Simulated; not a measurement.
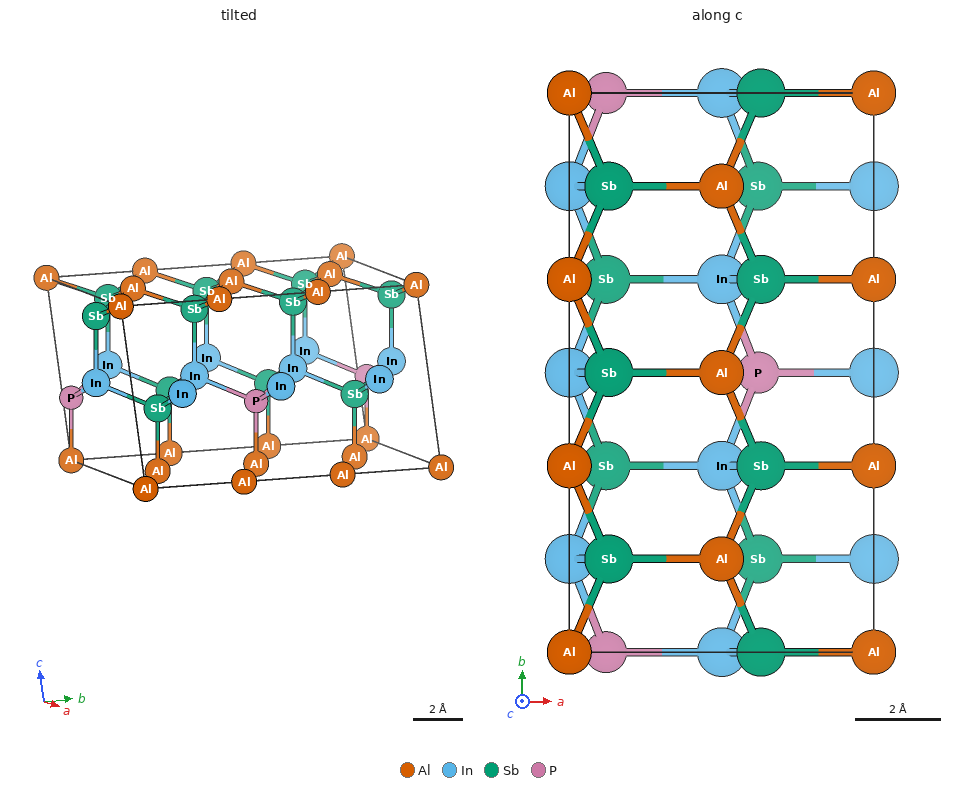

View slightly off an axis and along the c axis, drawn as a ball-and-stick model. The conventional unit cell is outlined; an atom on or near a face, edge or corner is repeated at each equivalent position.

> Find the formula by counting the atoms in the cell.

Al₃In₃Sb₅P. The cell holds 6 Al, 6 In, 10 Sb, 2 P, counting shared atoms by their share.

> Identify the Bravais lattice.

Base-centred monoclinic.

> Describe the environment of the P atoms.

Three In and one Al in a tetrahedral arrangement (about 2.7 Å to In, 2.6 Å to Al).

> What does the coordination shell of In look like?

Each In has three Sb and one P in a tetrahedral arrangement (about 2.8 Å to Sb, 2.7 Å to P).

> What extended units do the bonds make?

The bonds build a three-dimensional framework.

Provenance: a structure listed in the Materials Project, with elements exchanged, so it need not be a known form of the compound. Earlier steps of the study, as a rule a relaxation of our own, may have changed the cell and positions, so they can lie some per cent off the listed ones. It was set up as input for a calculation with the program.

Timing: the r2SCAN cell relaxation behind this (12 atoms in its input) was stopped at its time limit after 6.2 min of wall time on 2 threads of Arm Neoverse V2, with a peak memory of 2.4 GiB. The command was `dft run input.yaml --threads 2 --pin off --max-ram 5120MiB --backend cpu --events-out ev --progress --plain --runs-dir out`. The host was shared, and the program was a development build.
